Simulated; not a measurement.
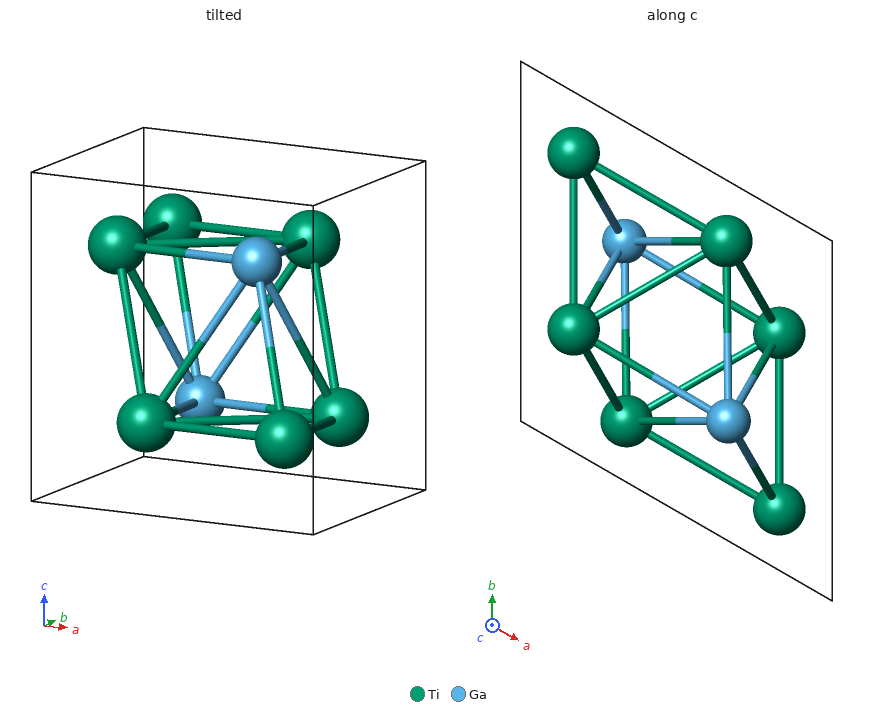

A ball-and-stick rendering, viewed slightly off an axis and along the c axis. The parallelepiped is the conventional unit cell. Cell: a = 5.70 Å, b = 5.70 Å, c = 4.65 Å, α = 90.00°, β = 90.00°, γ = 120.00°.

The cell started as a structure as deposited in the Crystallography Open Database. Earlier steps of the study may have refined or changed the cell and positions. It went into a calculation with the program.

> What is this?

The compound is Ti₃Ga. Space group: P6_3/mmc (No. 194). Lattice: primitive hexagonal. Cell content 6 Ti, 2 Ga; Z = 2. About every Ti there are eight Ti and four Ga in an anticuboctahedral arrangement (about 2.8 to 2.9 Å to Ti, 2.8 Å to Ga). The Ga atoms are each bonded to twelve Ti in an anticuboctahedral arrangement at about 2.8 Å. The bonds build a three-dimensional framework.

Run with DFT r2SCAN, scalar-relativistic, plane waves, PAW and these settings: a cutoff energy of 500 eV, Brillouin-zone sampling on a 12×12×8 mesh, Gaussian smearing of 0.1 eV, no spin polarisation.

> Classify it as metallic or gapped, with the value.

No gap: in this calculation bands cross the Fermi level.

> Predict the Bader charges.

Ti +0.56 e; Ga -1.67 e.

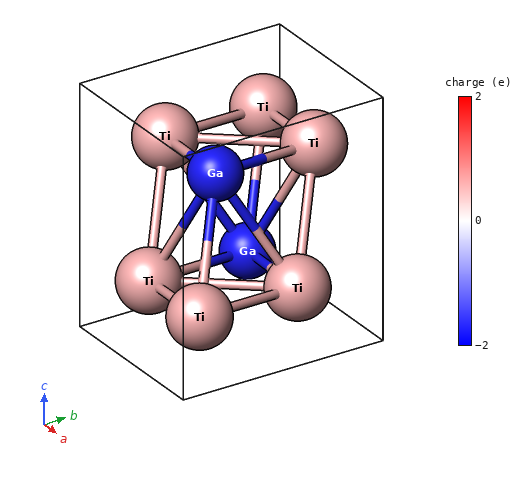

The atoms coloured by those charges. The run's cell of 8 atoms is drawn.

> Is the structure relaxed at this level of theory?

No. The largest force is 0.09 eV/Å, on Ti. The pressure is -1.5 GPa, so the cell would contract.

Cost: the r2SCAN single point behind this (8 atoms in its input) took 5.3 min of wall time on one thread of Intel Xeon Platinum 8259CL (Skylake/Cascade Lake), with a peak memory of 1.6 GiB. Command: `dft run input.yaml --threads 1 --pin off --max-ram 2560MiB --backend cpu --events-out ev --progress --plain --runs-dir out`. The host was shared with other jobs. The program was a development build.
